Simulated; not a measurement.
System: substitution (removed Ga, added Be) in GaAs.

Starting cell:
```yaml
crystal:
  lattice:
    - [0.00000, 2.80170, 2.80170]
    - [2.80170, 0.00000, 2.80170]
    - [2.80170, 2.80170, 0.00000]
  atoms:
    - { symbol: Ga, position: [0.00000, 0.00000, 0.00000] }
    - { symbol: As, position: [0.75000, 0.75000, 0.75000] }
```

How it was computed, with an electronic-structure code: charge states of a point defect in a periodic supercell, each relaxed, energies over the elements' standard states with the Fermi level at the host's valence band top, point-charge and potential alignment terms added, no band filling term, levels over that top; plane waves with PAW datasets; energies extrapolated to zero smearing. Level: LDA, allowed.

- host atoms in supercell: 32
- wave cutoff: 420 eV
- k mesh: 3×3×3
- occupations: Gaussian
- smearing width: 0.02 eV
- k shift: (0, 0, 0) (mesh steps)
- start displacement: 0.06 Å
- defect kind: substitution
- removed element: Ga
- added element: Be
- defect place: (0, 0, 0) (fraction of the host cell vector)
- host gap: 0.486 eV
- static dielectric xx yy zz: (15.83, 15.83, 15.83)

Predict the formation energy of each charge state against the Fermi level.

The stable charge changes at 0.09 eV (0/−1) above the valence band top. Of the charges run, the lowest is 0 at the valence band top, −1 at mid-gap and −1 at the conduction band bottom, 0.49 eV higher. With the Fermi level at mid-gap the formation energy is 0.4 eV against the elements' standard states.

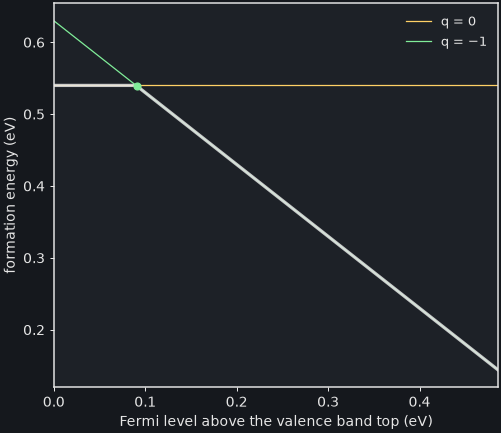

The thick line follows the lowest charge state; the axis spans the host's computed gap.

Note: a crossing between the sampled k points may be missed; charged cell in a neutralising background; coarse k mesh; narrow smearing for a metal; odd k mesh can miss points on the zone edge; potential alignment in doubt; random start near the defect, other minima possible; small supercell; starting moments lost.

Wall times with 32 atoms in the input: LDA single point, 30 s; LDA relaxation (2 runs), 5.6 to 22 min each. They ran on 4 threads of Intel Xeon at 2.7 GHz. Launch command: `dft run input.yaml --threads 4 --pin off --max-ram 8192MiB --backend cpu --events-out ev --progress --plain --runs-dir out`. Each time covers all that its run computed. The machines were shared, so the times are rough. The program was a development build.
